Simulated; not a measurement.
SrOsO$_{3}$

Input

```
crystal:
  lattice:
    - [3.992358, 0.0, 3.992358]
    - [0.0, 3.992358, 3.992358]
    - [0.0, 0.0, 7.984716]
  atoms:
    - { symbol: Sr, position: [0.0, 0.0, 0.0] }
    - { symbol: Os, position: [0.5, 0.5, 0.75], spin: 1.0 }
    - { symbol: O, position: [0.5, 0.5, 0.5] }
    - { symbol: O, position: [0.5, 0.0, 0.0] }
    - { symbol: O, position: [0.0, 0.5, 0.0] }
    - { symbol: Sr, position: [0.0, 0.0, 0.5] }
    - { symbol: Os, position: [0.5, 0.5, 0.25], spin: -1.0 }
    - { symbol: O, position: [0.5, 0.5, 0.0] }
    - { symbol: O, position: [0.5, 0.0, 0.5] }
    - { symbol: O, position: [0.0, 0.5, 0.5] }
basis:
  ecutwfc: 420
kpoints:
  mp_grid: { grid: [10, 10, 5] }
hamiltonian:
  xc: pbe
scf:
  occupations: { method: gaussian, width: 0.1 }
  lower_state_search: "off"
output:
  forces: true
  stress: true
  eigenvalues: true
  populations: true
  write_density: true
  write_potential: true
  elf: true
  volumetric_format: npy
magnetization:
  spin_polarized: true
```

Run with:

```sh
dft run input.yaml --threads 1 --pin off --max-ram 2560MiB --backend cpu --events-out ev --progress --plain --runs-dir out
```

Space group Pm-3m (the run itself found Fm-3m); a cell that goes back to a database of computed crystals (as listed there, or changed since), not necessarily the ambient phase; computed pressure about −2 GPa in this cell; spin-polarised.

The calculation used DFT PBE, scalar-relativistic, plane waves, PAW.

In a PAW calculation such maps are meaningful between the atoms, not at the nuclei.

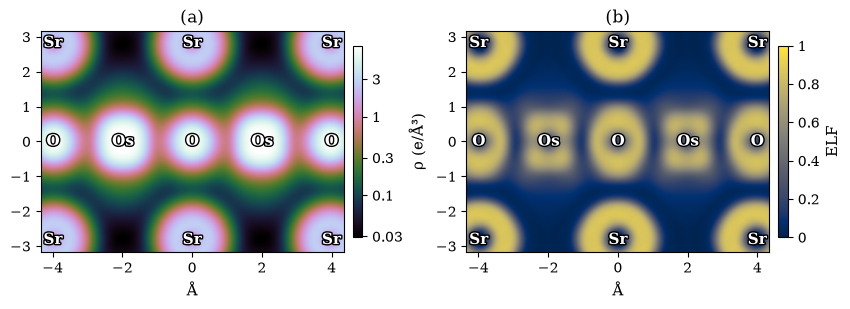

Figure 1. (a) valence electron density; (b) electron localisation function on the (11̄0) plane of the calculation cell.

### What does the map show?

Atoms in the plane: Sr, Os and O.
Os–O (2.00 Å): ρ at the midpoint is about 0.81 e/Å³; the ELF peaks at about 0.80 in the valence shell of O, 0.6 Å from its nucleus, and is about 0.15 at the midpoint: no shared electron pair shows on this line.
Sr–O (2.82 Å): ρ at the midpoint is about 0.13 e/Å³; the ELF is about 0.05 at the midpoint: no localised pair shows between them.
Between the atoms the lowest density in this plane is 0.03 e/Å³.
The features right at Sr and Os lie inside the PAW spheres, where the map follows smoothed inner orbitals and isn't to be read closely.

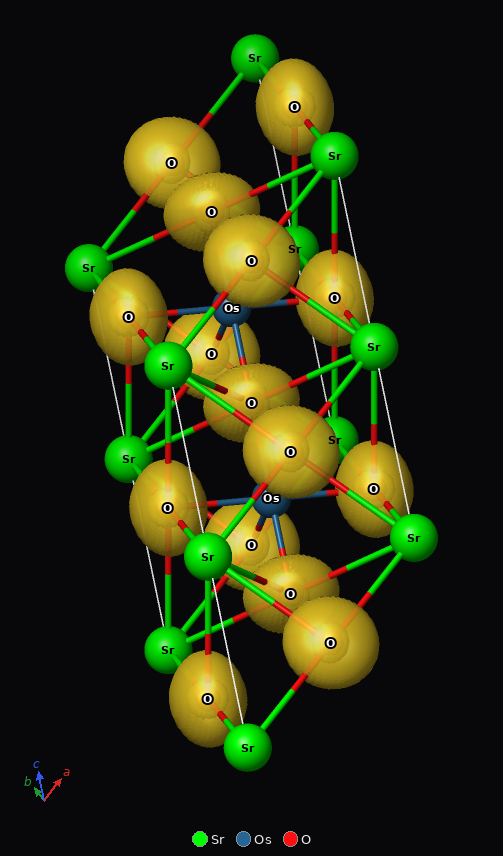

Figure 2. Isosurface of the ELF at 0.7 (yellow), seen slightly off an axis. Only the valence region is drawn (cores and ρ < 0.01 e/Å³ removed). Sticks mark near contacts.

### What do the ELF domains correspond to?

At this value the surface marks out six regions wrapped around O (the valence shell of each), counted in one cell of 10 atoms. Regions shared between cells count once.

### Does the calculation make it a metal, or give it a gap?

It has no gap at the Fermi level in this calculation; for some compounds with open d or f shells that is a failure of the functional, or of the magnetic order tried, and not a property.

Time and hardware: the PBE single point behind this (10 atoms in its input) took 19 s on one thread of Intel Xeon 6985P-C (Granite Rapids), with a peak memory of 0.62 GiB. The host was shared, and the program was a development build.
